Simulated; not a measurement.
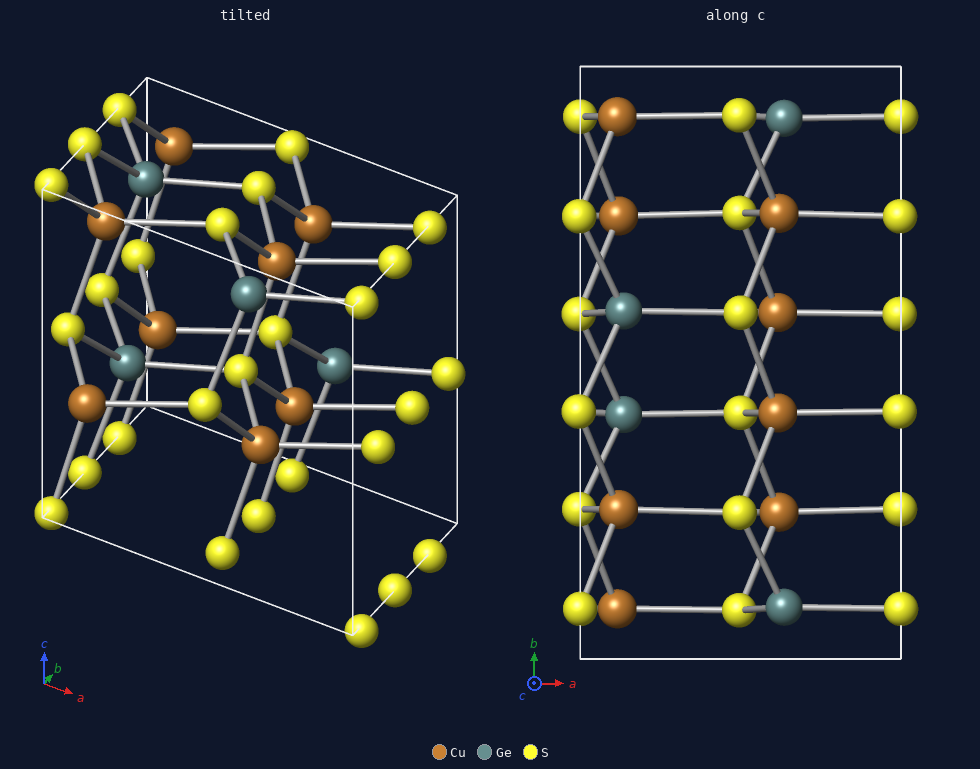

Ball-and-stick drawing of the structure, looking slightly off an axis and along the c axis. The conventional unit cell is outlined; an atom on or near a face, edge or corner is repeated at each equivalent position.

Cu$_{2}$GeS$_{3}$, space group Cc (No. 9), a = 6.423 Å, b = 11.211 Å, c = 6.443 Å, α = 90.00°, β = 109.04°, γ = 90.00°. The structure was taken from a structure listed in the Materials Project. Earlier steps of the study may have refined or changed the cell and positions. It was run through an electronic-structure code as a DFT input.

This one geometry was computed with an electronic-structure code (DFT, plane waves, PAW) at five levels of theory: PBE with spin-orbit coupling, r2SCAN, PBE0, PBE and HSE06. It was relaxed beforehand with r2SCAN.

> Which level gives the highest pressure at this volume, and what does that say about its equilibrium volume?

Highest: PBE with spin-orbit coupling (2.7 GPa) and PBE (2.7 GPa), which points to the largest equilibrium volume. Lowest, with the smallest volume: r2SCAN (0.0 GPa). Levels within 0.5 GPa of each other can't be told apart.

> How does the band gap change with the level of theory?

PBE with spin-orbit coupling: a gap of 0.18 eV, indirect; PBE: a gap of 0.19 eV, indirect, though the smallest direct gap is only 8 meV larger; r2SCAN: a gap of 0.43 eV, direct; HSE06: a gap of 1.21 eV, direct; PBE0: a gap of 1.88 eV, direct.

> Collect the results in a table.

| level | cutoff (eV) | k-mesh of the run's cell | gap (eV) | pressure (GPa) |
| --- | --- | --- | --- | --- |
| PBE with spin-orbit coupling | 420 | 6×6×4 | 0.18 | 2.7 |
| r2SCAN | 500 | 6×6×4 | 0.43 | 0.0 |
| PBE0 | 420 | 4×4×2 | 1.88 | 0.7 |
| PBE | 420 | 6×6×4 | 0.19 | 2.7 |
| HSE06 | 420 | 4×4×2 | 1.21 | 1.0 |

Gaps are taken on the k-mesh, the band path or extra points of each run.

Time and hardware: 5 timed runs behind this (inputs of 12 atoms) took 19 s to 2.2 min of wall time each (median 28 s), on one NVIDIA H100 GPU, with 2 threads of AMD EPYC 7R13 (Zen 3). For example: r2SCAN single point, 19 s; PBE band structure, 22 s; HSE06 single point, 1.7 min; PBE0 single point, 2.2 min. This isn't a like-for-like benchmark. The hosts were shared, so the times are rough. The program was a development build.
